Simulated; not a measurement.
## A series of single points on V

System: V (1 atom in the cell).
Method: Kohn-Sham DFT of a periodic cell, LDA, all-electron LAPW, scalar-relativistic, spin-polarised.

The 7 runs differ only in the geometry, by an even scaling of the cell at fixed fractional positions. The structure derives from an entry of the Crystallography Open Database.

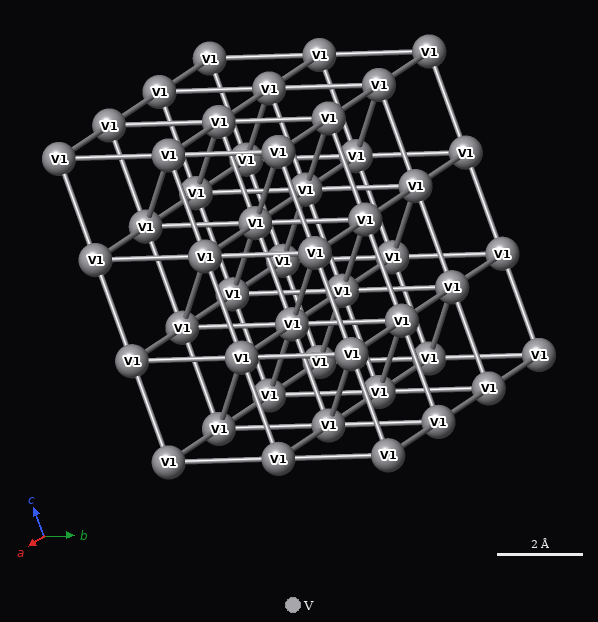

Figure 1. The structure of run 4 (ball-and-stick view of the cell of the calculation, repeated 3 × 2 × 3, seen at an oblique angle; atoms are numbered from 1 in the order of the input).

**Input of run 4**
```yaml
crystal:
  lattice:
    - [-1.51435, 1.51435, 1.51435]
    - [1.51435, -1.51435, 1.51435]
    - [1.51435, 1.51435, -1.51435]
  atoms:
    - { symbol: V, position: [0.0, 0.0, 0.0], spin: 2.0 }
kpoints:
  mp_grid: { grid: [12, 12, 12] }
scf:
  occupations: { method: fermi_dirac, width: 0.05 }
hamiltonian:
  xc: lda
  pseudopotentials: { kind: all_electron, lapw: { basis_error: 0.001 } }
magnetization:
  spin_polarized: true
output:
  forces: true
  stress: true
  eigenvalues: true
```

Command:
```bash
dft run input.yaml --threads 2 --pin off --max-ram 6144MiB --backend cpu --events-out ev --progress --plain --runs-dir out
```

Run 3 differs from it as follows:
```diff
-    - [-1.51435, 1.51435, 1.51435]
-    - [1.51435, -1.51435, 1.51435]
-    - [1.51435, 1.51435, -1.51435]
+    - [-1.5041862709, 1.5041862709, 1.5041862709]
+    - [1.5041862709, -1.5041862709, 1.5041862709]
+    - [1.5041862709, 1.5041862709, -1.5041862709]
```

**Results, with one run withheld**

```csv
run,volume per atom (Å³),"free energy per atom, from the lowest run given (meV)",pressure (GPa)
1,13.058,0.00,−8.28
2,13.336,17.43,−11.77
3,13.613,?,?
4,13.891,69.02,−17.78
5,14.169,102.13,−20.36
6,14.447,139.48,−22.68
7,14.725,180.66,−24.76
```

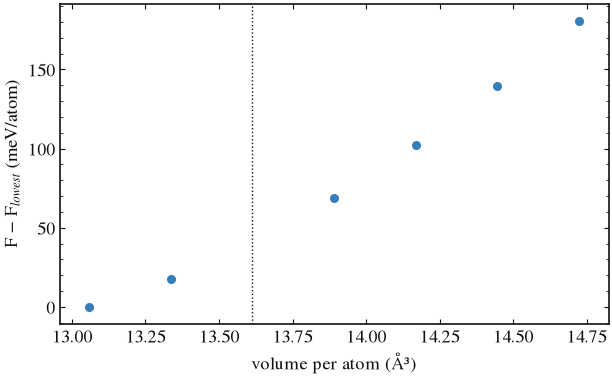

Figure 2. Free energy per atom of the runs given; the dotted line marks run 3.

What should run 3 give?

A cubic polynomial in V^(−2/3) (the Birch–Murnaghan form), fitted to the 6 runs given, misses them by at most 0.01 meV per atom. With x = V^(−2/3) − 0.17284 Å⁻², it reads F = 71.87 − 13594 x + 5.3702e+05 x² − 3.6182e+05 x³ (meV per atom). At run 3 it gives 40.58 meV per atom, and the run itself gives 40.62. The slope of the fit gives a pressure −dF/dV of −14.93 GPa there, and the run prints −14.92 GPa. The fit has no minimum inside this range.

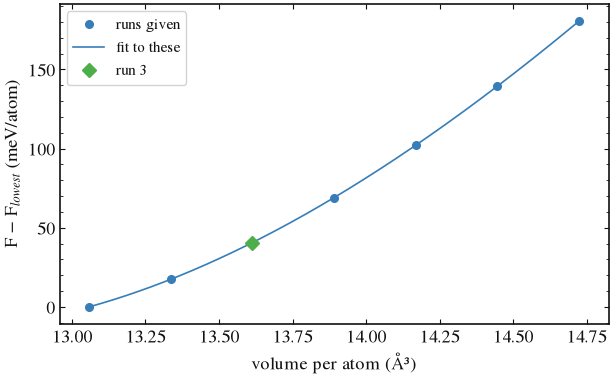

Figure 3. The fit and the withheld run.

**Output, shortened to warnings, some set-up lines, iterations and results (run 3)**
```
WARN: the starting moments were not kept: the SCF closed with an absolute magnetisation of 5.2e-6 μB, where they sum to 2 μB in size (1 site). That is at most 0.1 of that sum. Measured as dr2_m measures the in/out step, that magnetisation stands 5.1e-12 eV from none, at or under the dr2_threshold of 1.0e-7 eV: it is no larger than a step whose dr2_m would equal this threshold. The system may hold …
Basis set: ecut = 261.119630753984 eV, 135 PW (Γ), exchange–correlation at level 2
Symmetry: 48 space group operations
k-points: 72 of 1728
Initial density: superposition of atomic densities (chi_scale 0.1, normalization cell)
[...]
SCF iter   1: F=—  HF=-25780.488574 eV  |F-HF|=—  |Δ(HF+E_count)|=         —  Δρ=7.03e-2 (↑7.03e-2 ↓6.04e-2)  dr2=3.34e-2  dr2_m=5.22e-1  M=0.456 μB ∫|m|=0.456 μB  β_m=0.30  …
SCF iter   2: F=—  HF=-25780.262176 eV  |F-HF|=—  |Δ(HF+E_count)|=   2.26e-1  Δρ=4.84e-2 (↑4.84e-2 ↓4.44e-2)  dr2=5.89e-3  dr2_m=2.66e-1  M=0.427 μB ∫|m|=0.427 μB  β_m=0.63  …
SCF iter   3: F=—  HF=-25780.240628 eV  |F-HF|=—  |Δ(HF+E_count)|=   2.15e-2  Δρ=1.41e-2 (↑1.41e-2 ↓9.81e-3)  dr2=1.15e-2  dr2_m=1.41e-2  M=0.176 μB ∫|m|=0.176 μB  β_m=0.55  …
SCF iter   4: F=—  HF=-25780.179696 eV  |F-HF|=—  |Δ(HF+E_count)|=   6.09e-2  Δρ=3.76e-3 (↑3.76e-3 ↓3.44e-3)  dr2=7.74e-5  dr2_m=1.59e-3  M=0.132 μB ∫|m|=0.132 μB  β_m=0.77  …
SCF iter   5: F=—  HF=-25780.180275 eV  |F-HF|=—  |Δ(HF+E_count)|=   5.79e-4  Δρ=1.69e-3 (↑1.69e-3 ↓1.63e-3)  dr2=3.32e-6  dr2_m=3.43e-4  M=0.079 μB ∫|m|=0.079 μB  β_m=0.89  …
SCF iter   6: F=—  HF=-25780.180590 eV  |F-HF|=—  |Δ(HF+E_count)|=   3.16e-4  Δρ=4.93e-4 (↑4.61e-4 ↓4.93e-4)  dr2=1.36e-6  dr2_m=2.80e-5  M=0.021 μB ∫|m|=0.021 μB  β_m=0.94  …
SCF iter   7: F=—  HF=-25780.180614 eV  |F-HF|=—  |Δ(HF+E_count)|=   2.39e-5  Δρ=8.73e-5 (↑7.97e-5 ↓8.73e-5)  dr2=1.04e-7  dr2_m=8.34e-7  M=0.004 μB ∫|m|=0.004 μB  β_m=0.97  …
SCF iter   8: F=—  HF=-25780.180615 eV  |F-HF|=—  |Δ(HF+E_count)|=   1.05e-6  Δρ=2.81e-6 (↑2.56e-6 ↓2.81e-6)  dr2=2.64e-10  dr2_m=8.10e-10  M=0.000 μB ∫|m|=0.000 μB  β_m=0.99 …
SCF iter   9: F=—  HF=-25780.180615 eV  |F-HF|=—  |Δ(HF+E_count)|=   1.99e-9  Δρ=2.40e-7 (↑2.40e-7 ↓2.21e-7)  dr2=6.95e-13  dr2_m=6.39e-12  M=0.000 μB ∫|m|=0.000 μB  β_m=0.98 …
SCF iter  10: F=-25780.180615 eV  HF=-25780.180615 eV  |F-HF|=7.28e-12  |Δ(HF+E_count)|=  9.09e-11  Δρ=6.20e-8 (↑5.80e-8 ↓6.20e-8)  dr2=4.04e-13  dr2_m=3.11e-13  M=0.000 μB …
SCF 1 converged in 10 iterations: F = -25780.180615 eV  dr2 = 4.04e-13
WARN: the starting moments were not kept: the SCF closed with an absolute magnetisation of 5.2e-6 μB, where they sum to 2 μB in size (1 site). That is at most 0.1 of that sum. Measured as dr2_m measures the in/out step, that magnetisation stands 5.1e-12 eV from none, at or under the dr2_threshold …
SCF converged after 10 iterations
Magnetization: 0.0000 μB (6.5000 up, 6.5000 down)
Absolute magnetization: 0.0000 μB (∫|ρ↑−ρ↓|)
Spin contamination: 0.0000 ħ² per cell (⟨S²⟩ above its minimum at these occupations)
Per-site moments (μB) at R_I (Å): [(4.4324436352383145e-6, 1.302663503211979)]
Free energy (F): -25780.180615 eV
Harris-Foulkes:  -25780.180615 eV  (|F-HF|=7.28e-12)
Internal energy: -25780.162104 eV  (E = F + TS)
E sigma→0 (E₀):  -25780.171360 eV
Entropy (-TS):   -0.018511 eV (-18.511 meV/atom)
Fermi energy:    16.512873 eV
--- Per-component energies (eV) ---
  E_band       = -141.481601
  E_kinetic    = 26037.080172
  E_xc         = -1183.125572
  E_electrostatic = -50634.116705  (all electrons and nuclei)
  E_smearing   = -0.018511  (= −TS)
  E_closure    = 0.000000  (closes the sum)
  E_atoms      = -25770.790703  (free atoms, spherical and without spin; not in F)
  Σ components = -25780.180615   (vs F -25780.180615, Δ=0.00e0)
[...]
```

The program warns: starting moments were lost or changed.

Timing: 7 timed runs behind this (LDA single point) took 4.9 to 5.5 s of wall time each (median 5.3 s), on 2 threads of Arm Neoverse V2. The hosts were shared with other jobs. The program was a development build.
